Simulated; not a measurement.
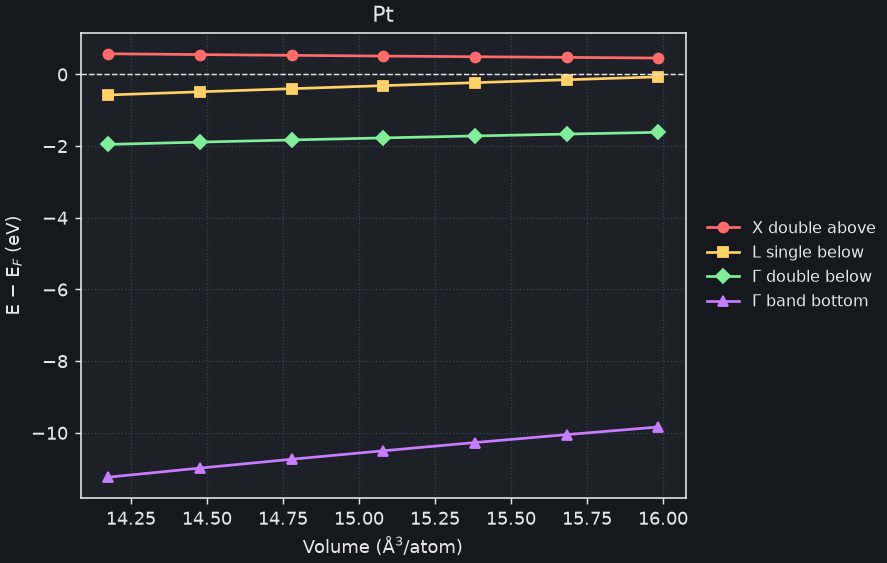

Levels at named k points against volume, from the Fermi level of each run. Each is named by its point, its degeneracy (spin aside) and its side of the Fermi level at the middle volume, where it is the nearest level on that side; the band bottom is the lowest valence level above the core-like shells.

System: fcc Pt, space group Fm-3m, 1 atom in the primitive cell. The cell is scaled at fixed shape and fractional positions; at the middle volume, cubic a = 3.922 Å. r2SCAN, all-electron LAPW, no spin polarisation, no spin-orbit coupling, 12×12×12 k mesh, Fermi-Dirac smearing of 0.05 eV.

Q: How does each level move against the Fermi level from 14.18 Å³/atom to 15.98 Å³/atom?

A: X double above goes from +0.58 to +0.46 eV, L single below goes from −0.57 to −0.07 eV, Γ double below goes from −1.95 to −1.61 eV and Γ band bottom goes from −11.24 to −9.84 eV.

Q: How does the occupied bandwidth scale with volume?

A: The Fermi level lies 11.24 eV above the band bottom at the smallest volume and 9.84 eV at the largest, a power law of about V^−1.11.

| volume | X double above (eV) | L single below (eV) | Γ double below (eV) | Γ band bottom (eV) |
| --- | --- | --- | --- | --- |
| 14.18 Å³/atom | 0.58 | −0.57 | −1.95 | −11.24 |
| 14.48 Å³/atom | 0.55 | −0.48 | −1.89 | −10.98 |
| 14.78 Å³/atom | 0.53 | −0.40 | −1.83 | −10.74 |
| 15.08 Å³/atom | 0.51 | −0.31 | −1.77 | −10.50 |
| 15.38 Å³/atom | 0.49 | −0.23 | −1.72 | −10.27 |
| 15.68 Å³/atom | 0.48 | −0.15 | −1.66 | −10.05 |
| 15.98 Å³/atom | 0.46 | −0.07 | −1.61 | −9.84 |

Spin-orbit coupling is left out, which matters for Pt. The Fermi level is that of this mesh and smearing. The pressure runs from 26 to −10 GPa along the series.

Wall-clock times: r2SCAN band structure, 15 s on one thread of Arm Neoverse V1; r2SCAN single point (6 runs), 19 to 23 s each on one thread of Arm Neoverse N1. Launch command: `dft run input.yaml --threads 1 --pin off --max-ram 3072MiB --backend cpu --events-out ev --progress --plain --runs-dir out`. The times give a sense of scale, and aren't a controlled comparison. The hosts were shared with other jobs. The program was a development build.
